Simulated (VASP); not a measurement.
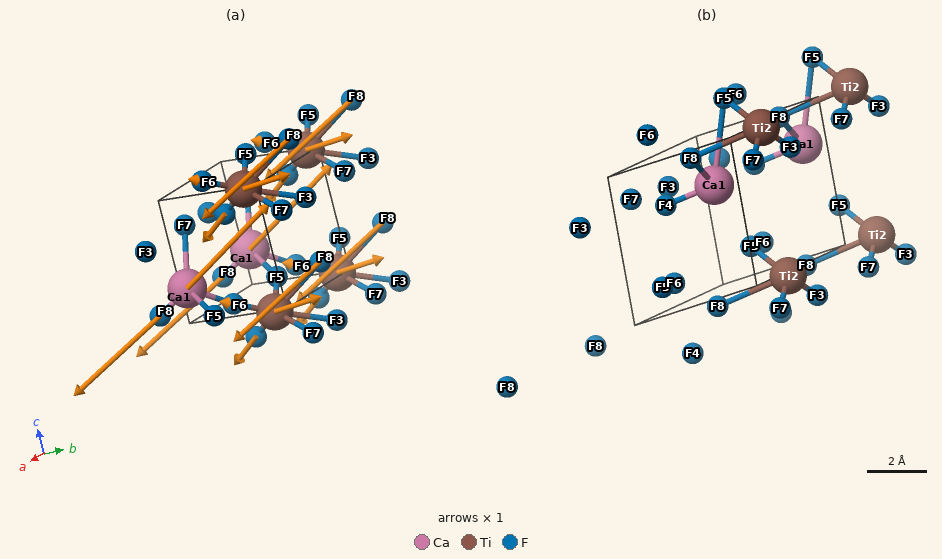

The structure of solid CaTiF6 (set up in P1) before (left) and after (right) a relaxation, at one scale. The orange arrows give the displacements (the part carried along by the change of the cell is left out), at their true length.

Style: ball-and-stick. Shown: the cell of the calculation, reduced to other axes, repeated 2 × 1 × 1 with one cell outlined, slightly off an axis. Lengths and directions refer to the drawn axes.

The run lets cell and atoms move.

Computed with Kohn-Sham DFT of a periodic cell, PBE, VASP PAW PBE potentials, recommended, release 54 in VASP.

Input file:
```
PREC = Accurate
ENCUT = 600
EDIFF = 1E-7
ISMEAR = -1
SIGMA = 0.05
LREAL = False
LASPH = True
NELM = 100
ALGO = Normal
ISIF = 3
LWAVE = False
LCHARG = False
GGA = PE
IBRION = 2
NSW = 60
EDIFFG = -0.01
```

Run as
```bash
cat potpaw_PBE.54/Ca_sv/POTCAR potpaw_PBE.54/Ti_sv/POTCAR potpaw_PBE.54/F/POTCAR > POTCAR
mpirun -np 1 vasp_std > vasp.out
```

Q: Describe what moved and what it gained.

A: The run was cut off at its time limit before the relaxation converged, so the last structure is only a point on the way. Ca1 moves most relative to the cell: 4.16 Å along [−3 3 2]. By element the largest moves are Ca 4.16 Å, F 4.09 Å, Ti 1.75 Å. The drawn cell changes as follows: a 5.771 → 6.554 Å (+13.6 %), b 5.771 → 6.703 Å (+16.1 %), c 5.771 → 6.849 Å (+18.7 %), α 60.0° → 55.4°, β 60.0° → 61.6°, γ 60.0° → 71.0°; the volume changes by +59.8 %. Among the contacts that change: Ca1–F8 1.333 → 10.029 Å, Ca1–F8 (another image) 6.891 → 2.403 Å, Ti2–F4 1.455 → 4.841 Å, Ti2–F6 1.552 → 3.915 Å. New near contacts form, among them: Ca1–F4 (3.16 → 1.79 Å), Ca1–F8 (another periodic image) (6.89 → 2.40 Å). Near contacts open, among them: Ca1–F6 (1.87 → 3.99 Å), Ca1–F7 (2.27 → 3.27 Å), Ca1–F8 (1.33 → 10.03 Å), Ti2–F4 (1.45 → 4.84 Å). Among the angles between lasting bonds that change: F3–Ti2–F8 61.5° → 109.4°, F3–Ti2–F7 60.4° → 108.3°, F5–Ti2–F8 71.5° → 67.0°. The space group stays P1 (No. 1). The energy falls by 614 meV per atom in 7 geometry steps. Largest force component: 56 eV/Å at the start, 8.4 eV/Å at the end. The pressure goes from 60.77 to 0.07 GPa. At step 2 the optimiser overshot: the energy rose above the start, and later steps came back. The volume changes by over a tenth within one run on a fixed set of plane waves, so the end point should be relaxed again from the new cell. It ran on 1 thread of Intel(R) Xeon(R) Platinum 8175M CPU @ 2.50GHz (Skylake/Cascade Lake) (shared host).

Limits of the set-up: without a dispersion correction the spacing of layers or molecules that only dispersion holds together is unreliable.

Cost: the PBE cell relaxation behind this (8 atoms in its input) was stopped at its time limit after 2.4 h of wall time on one MPI rank of Intel Xeon Platinum 8175M (Skylake/Cascade Lake). The machine was shared, so the time is rough.
